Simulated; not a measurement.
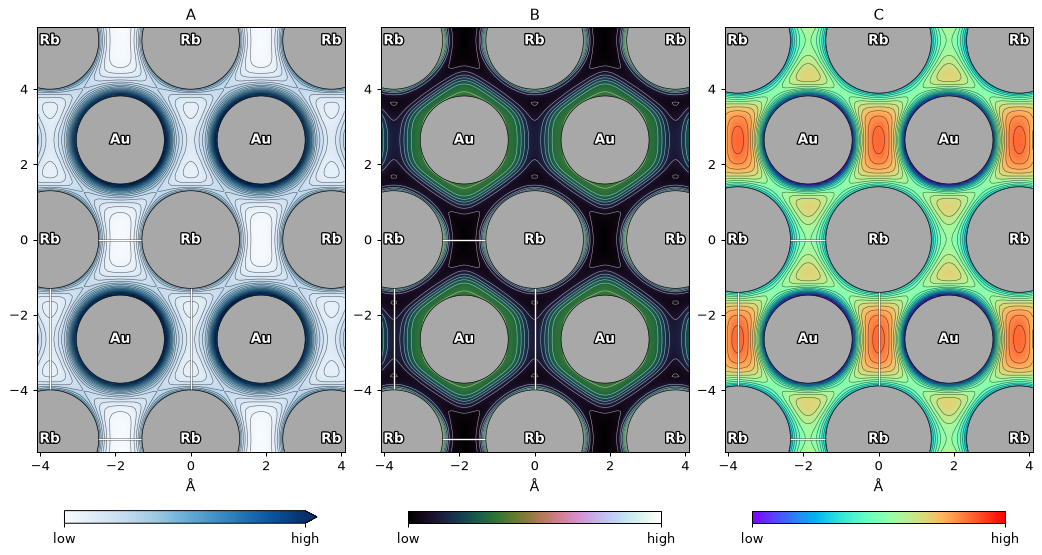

RbAu: 3 fields on the (110) plane of the conventional cell, with unlabelled colour scales. Grey discs cover the atomic cores.

Space group Pm-3m; changed on purpose from its base cell (volume × 0.88); computed pressure about 4 GPa in this cell.

Method: DFT LDA, scalar-relativistic, plane waves, PAW.

```cif
data_structure
_symmetry_space_group_name_H-M 'P 1'
_symmetry_Int_Tables_number 1
_cell_length_a 3.7396
_cell_length_b 3.7396
_cell_length_c 3.7396
_cell_angle_alpha 90.000
_cell_angle_beta 90.000
_cell_angle_gamma 90.000
_cell_volume 52.30
loop_
_atom_site_label
_atom_site_type_symbol
_atom_site_fract_x
_atom_site_fract_y
_atom_site_fract_z
_atom_site_occupancy
Rb1 Rb 0.50000 0.50000 0.50000 1
Au1 Au 0.00000 0.00000 0.00000 1
```

Question: Match the panels to the quantities (electron localisation function, electrostatic potential energy of an electron and valence pseudo-density).

Answer: Panel A: valence pseudo-density. Panel B: electron localisation function. Panel C: electrostatic potential energy of an electron (low next to the atoms, rising into the space between them). From the grid: Rb–Au (3.24 Å): the density is about 0.13 e/Å³ at the midpoint; the ELF is about 0.10 at the midpoint (no shared electron pair shows on this line).

Cost: the LDA single point behind this (2 atoms in its input) took 2.8 s on one thread of Intel Xeon 6975P-C (Granite Rapids), with a peak memory of 0.4 GiB. Launch command: `dft run input.yaml --threads 1 --pin off --max-ram 2560MiB --backend cpu --events-out ev --progress --plain --runs-dir out`. The host was shared, and the program was a development build.
